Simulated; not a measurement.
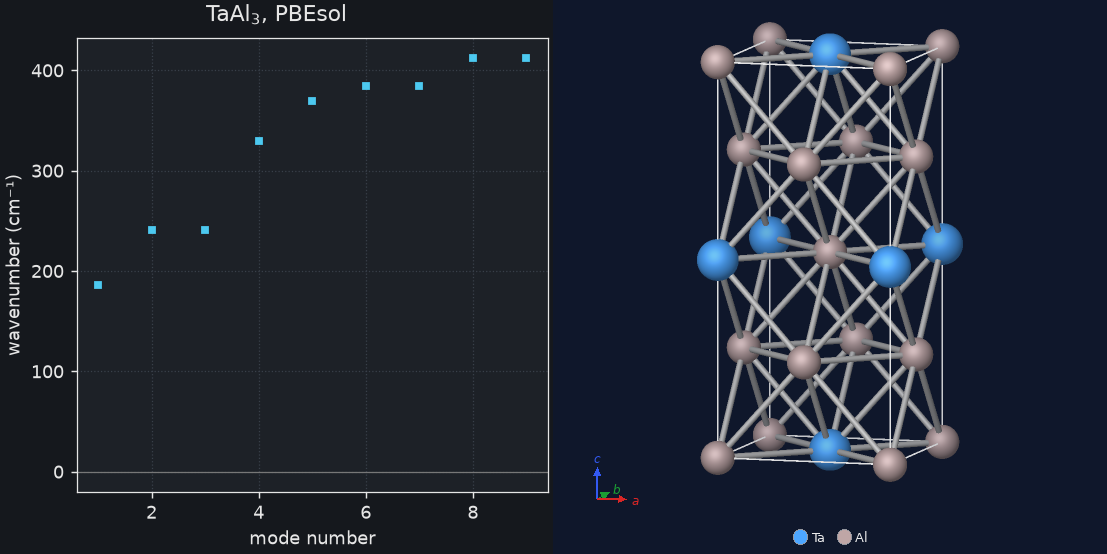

Figure. Zone-centre optical phonon frequencies (the three acoustic modes are left out) for TaAl₃, space group I4/mmm (No. 139). The conventional cell is drawn beside the plot.

No frequency is imaginary, so the structure is stable to these displacements (zone-boundary modes weren't tested here). The highest mode lies at 412.0 cm⁻¹. The optical modes lie at 185.7, 241.2 (×2), 329.9, 369.9, 384.5 (×2), 412.0 (×2) cm⁻¹.

Calculation: harmonic phonon frequencies at the zone centre with atoms at rest in the given cell, without the long-range term of polar modes, the three translations left out, imaginary frequencies are negative; plane waves with PAW datasets, Γ-centred k mesh. Level: PBEsol, no spin polarisation.

- wave cutoff: 420 eV
- k mesh: 16×16×16
- occupations: Fermi–Dirac
- smearing width: 0.15 eV
- pressure: 15 GPa
- phonon method: linear response

Starting cell:
```cif
data_structure
_symmetry_space_group_name_H-M 'P 1'
_symmetry_Int_Tables_number 1
_cell_length_a 4.8891
_cell_length_b 4.8891
_cell_length_c 4.8891
_cell_angle_alpha 135.305
_cell_angle_beta 135.305
_cell_angle_gamma 65.057
_cell_volume 56.98
loop_
_atom_site_label
_atom_site_type_symbol
_atom_site_fract_x
_atom_site_fract_y
_atom_site_fract_z
_atom_site_occupancy
Ta1 Ta 0.50000 0.50000 0.00000 1
Al1 Al 0.00000 0.00000 0.00000 1
Al2 Al 0.75000 0.25000 0.50000 1
Al3 Al 0.25000 0.75000 0.50000 1
```

Note: metal sensitive to the k mesh.

Time and hardware: a run of the PBEsol phonon calculation behind this took 7 min on one thread of Arm Neoverse V1, with a peak memory of 1.9 GiB. Command: `dft run input.yaml --threads 1 --pin off --max-ram 3072MiB --backend cpu --events-out ev --progress --plain --runs-dir out`. The host was shared with other jobs. The program was a development build.
